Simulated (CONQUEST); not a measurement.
**Geometry relaxation of TiH$_{2}$**

The run: geometry relaxation of TiH$_{2}$ (Immm, 6 atoms in the cell). Method and program: Kohn-Sham DFT of a periodic cell, LDA, PseudoDojo NC LDA (CONQUEST 1.3).

The structure derives from an entry of the Crystallography Open Database. The run did not end well. It belongs to a series of runs on one base structure; here: edges of the box strained at random at fixed volume.

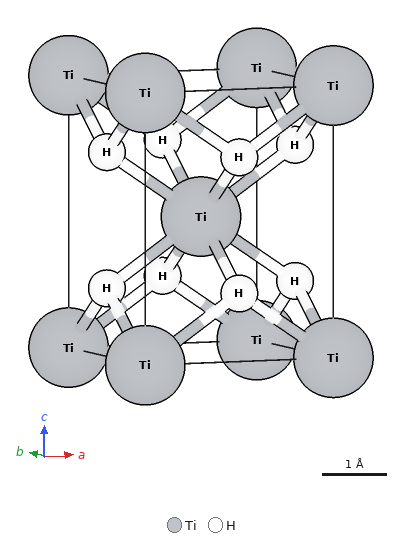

*The input geometry (ball-and-stick view of the cell of the calculation, seen at an oblique angle).*

Near neighbours in the crystal (not all of them lie inside the picture): Ti has 8 H at 1.91 to 1.93 Å; H has 4 Ti at 1.91 to 1.93 Å.

Input file:
```
IO.Title TiH2
IO.Coordinates coords.dat
IO.FractionalAtomicCoords F
IO.Iprint 2
IO.Iprint_init 1
General.NumberOfSpecies 3
General.PseudopotentialType hamann
AtomMove.TypeOfRun cg
AtomMove.FullStress T
Grid.GridCutoff 100
DM.SolutionMethod diagon
Diag.MPMesh T
Diag.GammaCentred T
Diag.MPMeshX 5
Diag.MPMeshY 5
Diag.MPMeshZ 4
Diag.kT 0.00183747
minE.SCTolerance 1e-6
Diag.SmearingType 1
Diag.MPOrder 2
SC.MaxIters 100
IO.AtomChargeOutput T
Spin.SpinPolarised T
Spin.FixSpin F
SC.LinearMixingFactor 0.3
SC.MaxPulay 8
AtomMove.NumSteps 30
AtomMove.WriteExtXYZ T
AtomMove.OutputFreq 1
AtomMove.WriteXSF F
AtomMove.MaxForceTol 5e-4
AtomMove.CGLineMin backtrack
IO.DumpChargeDensity T
IO.DumpTotPot T
%block ChemicalSpeciesLabel
1 47.880 Ti_1
2 47.880 Ti_2
3 1.010 H
%endblock
%block Ti_1
Atom.SpinNeUp 6.5000
Atom.SpinNeDn 5.5000
%endblock
%block Ti_2
Atom.SpinNeUp 5.7500
Atom.SpinNeDn 6.2500
%endblock
%block H
Atom.SpinNeUp 0.5000
Atom.SpinNeDn 0.5000
%endblock
```

Run as:
```bash
Conquest
```

Log:
```
Simulation cell dimensions:     6.0533 a0 x     5.9646 a0 x     8.1310 a0

      Atomic coordinates (a0)
         Atom         X         Y         Z  Species
            1    0.0000    0.0000    0.0000        1
            2    3.0266    2.9823    4.0655        2
            3    0.0000    2.9823    6.0983        3
            4    3.0266    0.0000    2.0328        3
            5    0.0000    2.9823    2.0328        3
            6    3.0266    0.0000    6.0983        3

         Monkhorst-Pack mesh:   5 x   5 x   4 gamma-centred
        This calculation includes non-local pseudopotentials,
         with a maximum core radius of      8.12936695

    Job title: TiH2
    Job to be run: CG atomic relaxation

    Ground state search:
      Support functions represented with PAO basis
      1:1 PAO to SF mapping
      Spin-polarised electrons; population difference free
      Solving for the K matrix using diagonalisation
      Using order  2 Methfessel-Paxton smearing

    Integration grid size:     32 x   32 x   40

    Integration grid spacing:  0.189 a0 x 0.186 a0 x 0.203 a0

    Number of species:  3
    --------------------------------------------------------
    |   #  mass (au)  Charge (e)  SF Rad (a0)  NSF  Label  |
    --------------------------------------------------------
    |   1     47.880      12.000        8.334   10  Ti_1   |
    |   2     47.880      12.000        8.334   10  Ti_2   |
    |   3      1.010       1.000        7.115    1  H      |
    --------------------------------------------------------
          SCF tolerance:                 0.00000100
          SCF iterations:               100

    LibXC version:  6. 2. 2
    Using the LDA functional Slater exchange
    Using the LDA functional Perdew & Wang

           radial cut-off to be used is taken to be max PAO cut-off radius for this species:    8.129367

           greatest ang. mom. for making density from PAOs:  2

           radial cut-off to be used is taken to be max PAO cut-off radius for this species:    8.129367

           greatest ang. mom. for making density from PAOs:  2

           radial cut-off to be used is taken to be max PAO cut-off radius for this species:    6.727264

           greatest ang. mom. for making density from PAOs:  0
    Minimum blocs/proc is      640. Maximum blocs/proc is      640
    set_atom_dens: In set_atomic_density, electrons (spin=1):      14.250000000000
    set_atom_dens: In set_atomic_density, electrons (spin=2):      13.750000000000
 matrix_size & matrix_size_padH =           24          24

    Screened ion int: energy:     -91.726005794689 Ha

    cg_run: starting relaxation with backtracking line minimisation
    cg_run: Tolerance:   0.0005 Ha/a0 Maximum steps:   30
      PulayMixSC: Starting Pulay mixing, A_up =  0.300 A_dn =  0.300
      PulayMixSC: Spin populations are to be relaxed.
          Harris-Foulkes Energy            :      -121.041786433363896 Ha
          Free Energy (E-TS)               :      -121.041770182938578 Ha
      PulayMixSC: Pulay iteration     1 residual:              0.73033E-02
          Harris-Foulkes Energy            :      -121.022914012173459 Ha
          Free Energy (E-TS)               :      -121.022908959247289 Ha
      PulayMixSC: Pulay iteration     2 residual:              0.48769E-02
          Harris-Foulkes Energy            :      -121.012369577695480 Ha
          Free Energy (E-TS)               :      -121.012383863006050 Ha
      PulayMixSC: Pulay iteration     3 residual:              0.13982E-02
          Harris-Foulkes Energy            :      -121.012699263605342 Ha
          Free Energy (E-TS)               :      -121.012691076323705 Ha
      PulayMixSC: Pulay iteration     4 residual:              0.16010E-02
          Harris-Foulkes Energy            :      -121.012368973480363 Ha
          Free Energy (E-TS)               :      -121.012352048073183 Ha
      PulayMixSC: Pulay iteration     5 residual:              0.97112E-03
          Harris-Foulkes Energy            :      -121.012026621412971 Ha
          Free Energy (E-TS)               :      -121.012034325959988 Ha
      PulayMixSC: Pulay iteration     6 residual:              0.53196E-03
          Harris-Foulkes Energy            :      -121.012127556614743 Ha
          Free Energy (E-TS)               :      -121.012131762406582 Ha
      PulayMixSC: Pulay iteration     7 residual:              0.22800E-03
          Harris-Foulkes Energy            :      -121.012169592592770 Ha
          Free Energy (E-TS)               :      -121.012176174116547 Ha
      PulayMixSC: Pulay iteration     8 residual:              0.18758E-03
          Harris-Foulkes Energy            :      -121.012167641135420 Ha
          Free Energy (E-TS)               :      -121.012174416798914 Ha
      PulayMixSC: Pulay iteration     9 residual:              0.15097E-03
          Harris-Foulkes Energy            :      -121.012171249093683 Ha
          Free Energy (E-TS)               :      -121.012179157549667 Ha
      PulayMixSC: Pulay iteration    10 residual:              0.38251E-04
          Harris-Foulkes Energy            :      -121.012170544692339 Ha
          Free Energy (E-TS)               :      -121.012179268747047 Ha
[... 92 further cycles ...]
      PulayMixSC: Pulay iteration     3 residual:              0.44314E-05
          Harris-Foulkes Energy            :      -121.012203817417628 Ha
          Free Energy (E-TS)               :      -121.012214170455366 Ha
      PulayMixSC: Pulay iteration     4 residual:              0.68646E-06
      PulayMixSC: Reached SCF tolerance of  0.68646E-06 after      4 iterations
      | Number of electrons (u/d)=        14.125036       13.874978
      | GS Energy with kT -> 0   =      -121.012211582195931 Ha
      | Free Energy as E-TS      =      -121.012214170455366 Ha
      |* Harris-Foulkes energy   =      -121.012203817417628 Ha
      |* DFT total energy        =      -121.012203817515456 Ha
      get_E_and_F: Change in energy during last step of electronic optimisation: -0.14715E-07
      PulayMixSC: Starting Pulay mixing, A_up =  0.300 A_dn =  0.300
      PulayMixSC: Spin populations are to be relaxed.
          Harris-Foulkes Energy            :      -121.012203434089542 Ha
          Free Energy (E-TS)               :      -121.012213844022227 Ha
      PulayMixSC: Pulay iteration     1 residual:              0.15142E-05
          Harris-Foulkes Energy            :      -121.012203424381184 Ha
          Free Energy (E-TS)               :      -121.012213845906260 Ha
      PulayMixSC: Pulay iteration     2 residual:              0.12657E-05
          Harris-Foulkes Energy            :      -121.012203740395194 Ha
          Free Energy (E-TS)               :      -121.012214170448260 Ha
      PulayMixSC: Pulay iteration     3 residual:              0.20598E-05
          Harris-Foulkes Energy            :      -121.012203672201764 Ha
          Free Energy (E-TS)               :      -121.012214126112369 Ha
      PulayMixSC: Pulay iteration     4 residual:              0.48233E-06
      PulayMixSC: Reached SCF tolerance of  0.48233E-06 after      4 iterations
      | Number of electrons (u/d)=        14.124767       13.875247
      | GS Energy with kT -> 0   =      -121.012211512634721 Ha
      | Free Energy as E-TS      =      -121.012214126112369 Ha
      |* Harris-Foulkes energy   =      -121.012203672201764 Ha
      |* DFT total energy        =      -121.012203672253762 Ha
      get_E_and_F: Change in energy during last step of electronic optimisation:  0.68193E-07

WARNING: Electronic structure dE is similar to atom movement dE; increase tolerance      0.000000068193     -0.000000086972

      PulayMixSC: Starting Pulay mixing, A_up =  0.300 A_dn =  0.300
      PulayMixSC: Spin populations are to be relaxed.
          Harris-Foulkes Energy            :      -121.012203445985762 Ha
          Free Energy (E-TS)               :      -121.012213939664292 Ha
      PulayMixSC: Pulay iteration     1 residual:              0.71024E-06
      PulayMixSC: reached SCF residual of  0.71024E-06 after      1 iterations
      | Number of electrons (u/d)=        14.124694       13.875306
      | GS Energy with kT -> 0   =      -121.012211316244660 Ha
      | Free Energy as E-TS      =      -121.012213939664292 Ha
      |* Harris-Foulkes energy   =      -121.012203445985762 Ha
      |* DFT total energy        =      -121.012203445882932 Ha
      get_E_and_F: Change in energy during last step of electronic optimisation:  0.22622E-06

WARNING: Electronic structure dE is similar to atom movement dE; increase tolerance      0.000000226216      0.000000139244

      PulayMixSC: Starting Pulay mixing, A_up =  0.300 A_dn =  0.300
      PulayMixSC: Spin populations are to be relaxed.
          Harris-Foulkes Energy            :      -121.012203438973671 Ha
          Free Energy (E-TS)               :      -121.012213965690322 Ha
      PulayMixSC: Pulay iteration     1 residual:              0.52126E-06
      PulayMixSC: reached SCF residual of  0.52126E-06 after      1 iterations
      | Number of electrons (u/d)=        14.124607       13.875393
      | GS Energy with kT -> 0   =      -121.012211334011155 Ha
      | Free Energy as E-TS      =      -121.012213965690322 Ha
      |* Harris-Foulkes energy   =      -121.012203438973671 Ha
      |* DFT total energy        =      -121.012203438817124 Ha
      get_E_and_F: Change in energy during last step of electronic optimisation:  0.70121E-08
      PulayMixSC: Starting Pulay mixing, A_up =  0.300 A_dn =  0.300
      PulayMixSC: Spin populations are to be relaxed.
          Harris-Foulkes Energy            :      -121.012203483029680 Ha
          Free Energy (E-TS)               :      -121.012214033923300 Ha
      PulayMixSC: Pulay iteration     1 residual:              0.47515E-06
      PulayMixSC: reached SCF residual of  0.47515E-06 after      1 iterations
      | Number of electrons (u/d)=        14.124538       13.875462
      | GS Energy with kT -> 0   =      -121.012211396199888 Ha
      | Free Energy as E-TS      =      -121.012214033923300 Ha
      |* Harris-Foulkes energy   =      -121.012203483029680 Ha
      |* DFT total energy        =      -121.012203482847923 Ha
      get_E_and_F: Change in energy during last step of electronic optimisation: -0.44056E-07
      PulayMixSC: Starting Pulay mixing, A_up =  0.300 A_dn =  0.300
      PulayMixSC: Spin populations are to be relaxed.
          Harris-Foulkes Energy            :      -121.012203413875739 Ha
          Free Energy (E-TS)               :      -121.012213982187049 Ha
      PulayMixSC: Pulay iteration     1 residual:              0.52660E-06
      PulayMixSC: reached SCF residual of  0.52660E-06 after      1 iterations
      | Number of electrons (u/d)=        14.124485       13.875515
      | GS Energy with kT -> 0   =      -121.012211340109218 Ha
      | Free Energy as E-TS      =      -121.012213982187049 Ha
      |* Harris-Foulkes energy   =      -121.012203413875739 Ha
      |* DFT total energy        =      -121.012203413684205 Ha
      get_E_and_F: Change in energy during last step of electronic optimisation:  0.69154E-07
  Error in process    1
  Failed to reduce energy in backtrack_linemin.  Final step size:       0.000056500980

MPI_ABORT
```

File coords.dat:
```
    6.0532859957     0.0000000000     0.0000000000
    0.0000000000     5.9645822514     0.0000000000
    0.0000000000     0.0000000000     8.1310360903
6
  0.0000000000   0.0000000000   0.0000000000 1 T T T
  3.0266429978   2.9822911257   4.0655180451 2 T T T
  0.0000000000   2.9822911257   6.0982770677 3 T T T
  3.0266429978   0.0000000000   2.0327590226 3 T T T
  0.0000000000   2.9822911257   2.0327590226 3 T T T
  3.0266429978   0.0000000000   6.0982770677 3 T T T
```

File coord_next.dat:
```
      6.05328599569999959      0.00000000000000000      0.00000000000000000
      0.00000000000000000      5.96458225140000042      0.00000000000000000
      0.00000000000000000      0.00000000000000000      8.13103609030000030
       6
     -0.00000000019802543     -0.00000000000132728     -0.00000000133593137     1  T  T  T
      3.02664298435076695      2.98229112569796007      4.06551801929342282     2  T  T  T
     -0.00000000000184907      2.98229112570001131      6.08456329956751052     3  T  T  T
      3.02664299771369993     -0.00000000000002235      2.01904966771297589     3  T  T  T
     -0.00000000000172841      2.98229112570000687      2.04647279050649100     3  T  T  T
      3.02664299771370127     -0.00000000000001239      6.11198642233549094     3  T  T  T
```

Trajectory as extended XYZ (Å, eV, eV/Å), 4 frames, from step=0 to step=3:
```
6
Lattice="3.2033 0.0000 0.0000 0.0000 3.1563 0.0000 0.0000 0.0000 4.3028" Properties=species:S:1:pos:R:3:forces:R:3 step=0 energy=-3292.90882
Ti    0.0000    0.0000    0.0000    0.0000   0.0000   0.0000
Ti    1.6016    1.5782    2.1514    0.0000   0.0000   0.0000
H     0.0000    1.5782    3.2271    0.0000   0.0000  -0.0546
H     1.6016    0.0000    1.0757    0.0000   0.0000  -0.0545
H     0.0000    1.5782    1.0757    0.0000   0.0000   0.0546
H     1.6016    0.0000    3.2271    0.0000   0.0000   0.0545
6
Lattice="3.2033 0.0000 0.0000 0.0000 3.1563 0.0000 0.0000 0.0000 4.3028" Properties=species:S:1:pos:R:3:forces:R:3 step=1 energy=-3292.90890
Ti    0.0000    0.0000    0.0000    0.0000   0.0000   0.0000
Ti    1.6016    1.5782    2.1514    0.0000   0.0000   0.0000
H     0.0000    1.5782    3.2265    0.0000   0.0000  -0.1859
H     1.6016    0.0000    1.0751    0.0000   0.0000  -0.1859
H     0.0000    1.5782    1.0763    0.0000   0.0000   0.1859
H     1.6016    0.0000    3.2276    0.0000   0.0000   0.1859
6
Lattice="3.2033 0.0000 0.0000 0.0000 3.1563 0.0000 0.0000 0.0000 4.3028" Properties=species:S:1:pos:R:3:forces:R:3 step=2 energy=-3292.90979
Ti    0.0000    0.0000    0.0000    0.0000   0.0000   0.0000
Ti    1.6016    1.5782    2.1514    0.0000   0.0000   0.0000
H     0.0000    1.5782    3.2200    0.0000   0.0000  -0.2248
H     1.6016    0.0000    1.0686    0.0000   0.0000  -0.2248
H     0.0000    1.5782    1.0828    0.0000   0.0000   0.2248
H     1.6016    0.0000    3.2341    0.0000   0.0000   0.2248
6
Lattice="3.2033 0.0000 0.0000 0.0000 3.1563 0.0000 0.0000 0.0000 4.3028" Properties=species:S:1:pos:R:3:forces:R:3 step=3 energy=-3292.90981
Ti    0.0000    0.0000    0.0000    0.0000   0.0000   0.0000
Ti    1.6016    1.5782    2.1514   -0.0017   0.0000  -0.0033
H     0.0000    1.5782    3.2198    0.0000   0.0000  -0.2254
H     1.6016    0.0000    1.0684    0.0000   0.0000  -0.2254
H     0.0000    1.5782    1.0829    0.0000   0.0000   0.2254
H     1.6016    0.0000    3.2343    0.0000   0.0000   0.2254
```

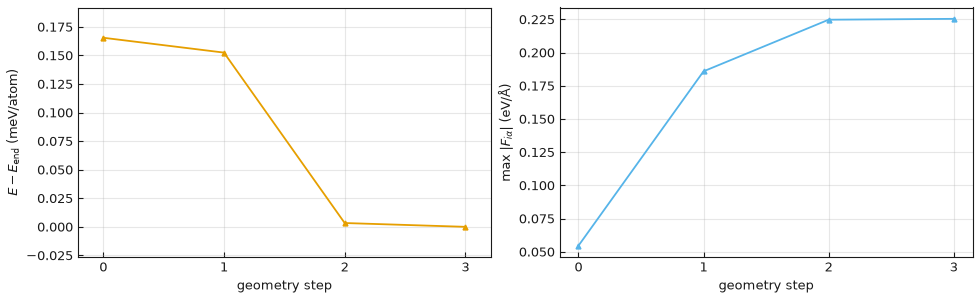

*Progress of the relaxation, step by step (steps are counted from 0).*

The run failed before the relaxation converged. After 3 geometry steps the energy has fallen by 0.2 meV per atom. Largest force component: 0.055 eV/Å at the start, 0.23 eV/Å at the end. The largest moves, 0.007 Å, are those of H3, H4, H5 and H6. Ti stays in place. The lattice vectors keep their values. Distances before and after: Ti1–H3 1.910 → 1.914 Å, Ti1–H4 1.929 → 1.925 Å. The space group stays Immm (No. 71). (Atoms are counted from 1 in the order of the input.)

Outcome:

| quantity | value |
| --- | --- |
| outcome | ended with an error |
| space group (tolerance 0.01 Å) | Immm (71) |
| final volume | 43.50 Å³ |
| final cell | a = 3.203 Å, b = 3.156 Å, c = 4.303 Å, α = 90.00°, β = 90.00°, γ = 90.00° |
| hardware | 1 thread of Intel Xeon (Sapphire Rapids), 16 GiB of memory available, shared host |
| wall time | 5.8 min |
| peak memory | 0.4 GiB |

What went wrong:

The run ended with an error. Further notes kept with the run: Error: Failed to reduce energy in backtrack_linemin.  Final step size:       0.000056500980; back_lm:: Electronic structure dE is similar to atom movement dE; increase tolerance 0.000000278416 -0.000000338174; back_lm:: Electronic structure dE is similar to atom movement dE; increase tolerance 0.000000068193 -0.000000086972; back_lm:: Electronic structure dE is similar to atom movement dE; increase tolerance 0.000000226216 0.000000139244. Points of doubt noted for this run: small atomic basis.
